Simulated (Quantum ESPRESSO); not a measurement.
**Sr2CuO3: 7 runs along one coordinate**

System: Sr2CuO3 (Immm, 6 atoms in the cell).
Method: Kohn-Sham DFT of a periodic cell, PBEsol, GBRV 1.5 PBEsol, no spin polarisation (Quantum ESPRESSO 7.5).

The 7 runs differ only in the geometry, by an even scaling of the cell at fixed fractional positions. The structure derives from an entry of the Crystallography Open Database.

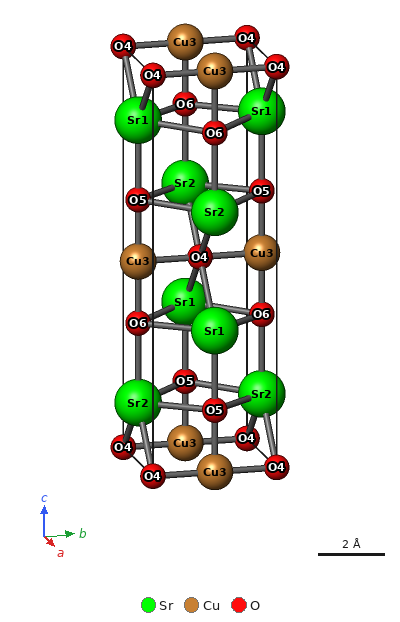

Figure 1. The structure of run 4 (ball-and-stick view of the cell 2 times as large as that of the calculation, set on its symmetry axes, seen slightly off an axis; atoms are numbered from 1 in the order of the input). An atom can appear more than once, as a periodic image.

### Input of run 4
```
&CONTROL
  calculation = 'scf'
  prefix = 'pwscf'
  outdir = './tmp'
  pseudo_dir = './pseudo'
  tprnfor = .true.
  tstress = .true.
  disk_io = 'nowf'
/
&SYSTEM
  ibrav = 0
  nat = 6
  ntyp = 3
  ecutwfc = 56
  ecutrho = 448
  nbnd = 39
  occupations = 'smearing'
  smearing = 'fd'
  degauss = 0.00367493
/
&ELECTRONS
  conv_thr = 1.2d-09
  electron_maxstep = 120
  mixing_beta = 0.5
/
ATOMIC_SPECIES
Sr    87.6200 sr_pbesol_v1.uspp.F.UPF
Cu    63.5460 cu_pbesol_v1.2.uspp.F.UPF
O     15.9990 o_pbesol_v1.2.uspp.F.UPF
CELL_PARAMETERS angstrom
  -1.7425000000    1.9560000000    6.3440000000
   1.7425000000   -1.9560000000    6.3440000000
   1.7425000000    1.9560000000   -6.3440000000
ATOMIC_POSITIONS crystal
Sr     0.8524000000    0.3524000000    0.5000000000
Sr     0.1476000000    0.6476000000    0.5000000000
Cu     0.5000000000    0.0000000000    0.5000000000
O      0.0000000000    0.0000000000    0.0000000000
O      0.6540000000    0.1540000000    0.5000000000
O      0.3460000000    0.8460000000    0.5000000000
K_POINTS automatic
10 10 10 0 0 0
```

Command:
```bash
OMP_NUM_THREADS=1 mpirun -n 2 pw.x -nk 2 -in pw.in > pw.out
```

Run 5 differs from it as follows:
```diff
-  -1.7425000000    1.9560000000    6.3440000000
-   1.7425000000   -1.9560000000    6.3440000000
-   1.7425000000    1.9560000000   -6.3440000000
+  -1.7540400714    1.9689540199    6.3860144694
+   1.7540400714   -1.9689540199    6.3860144694
+   1.7540400714    1.9689540199   -6.3860144694
```

### Results, with one run withheld

| run | volume per atom (Å³) | free energy per atom, from the lowest run given (meV) | pressure (GPa) |
| --- | --- | --- | --- |
| 1 | 13.550 | 11.19 | 5.73 |
| 2 | 13.838 | 3.17 | 2.89 |
| 3 | 14.127 | 0.00 | 0.35 |
| 4 | 14.415 | 1.15 | −1.92 |
| 5 | 14.703 | ? | ? |
| 6 | 14.992 | 14.63 | −5.75 |
| 7 | 15.280 | 26.18 | −7.37 |

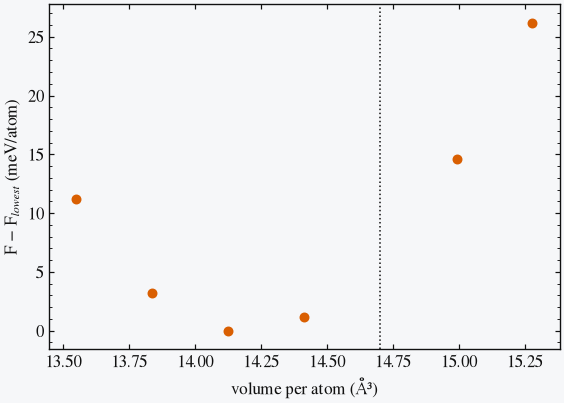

Figure 2. Free energy per atom of the runs given; the dotted line marks run 5.

Estimate the energy of run 5 from the others.

A cubic polynomial in V^(−2/3) (the Birch–Murnaghan form), fitted to the 6 runs given, misses them by at most 0.01 meV per atom. With x = V^(−2/3) − 0.16938 Å⁻², it reads F = 0.49672 − 971.98 x + 3.9212e+05 x² + 6.241e+05 x³ (meV per atom). At run 5 it gives 6.15 meV per atom, and the run itself gives 6.17. The slope of the fit gives a pressure −dF/dV of −3.78 GPa there, and the run prints −3.94 GPa. The two needn't agree exactly: the fit is approximate, and the printed stress carries an error of its own. The fit has its minimum at 14.190 Å³ per atom, where V d²F/dV² gives 115 GPa. Cell shape and fractional positions are held, so this is the stiffness under even scaling; the relaxed bulk modulus wasn't computed.

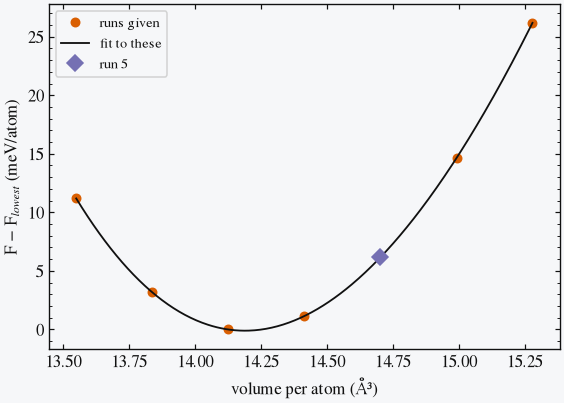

Figure 3. The fit and the withheld run.

### Some lines of the output (run 5)
```
[...]
     total energy              =    -640.81407672 Ry
     total energy              =    -640.82154689 Ry
     total energy              =    -640.82644283 Ry
     total energy              =    -640.82674580 Ry
     total energy              =    -640.82685216 Ry
     total energy              =    -640.82685552 Ry
     total energy              =    -640.82685609 Ry
     total energy              =    -640.82685616 Ry
     total energy              =    -640.82685617 Ry
     the Fermi energy is     9.9876 ev
!    total energy              =    -640.82685617 Ry
     The total energy is F=E-TS. E is the sum of the following terms:
     Computing stress (Cartesian axis) and pressure
          total   stress  (Ry/bohr**3)                   (kbar)     P=      -39.43
```

Notes on the run: negative rho. The run has no spin polarisation, so a magnetic state may lie lower.

Cost: 7 timed runs behind this (PBEsol single point; inputs of 6 atoms) took 8 to 8.7 min of wall time each (median 8.5 min), on 2 MPI ranks of Arm Neoverse V2. The hosts were shared, so the times are rough.
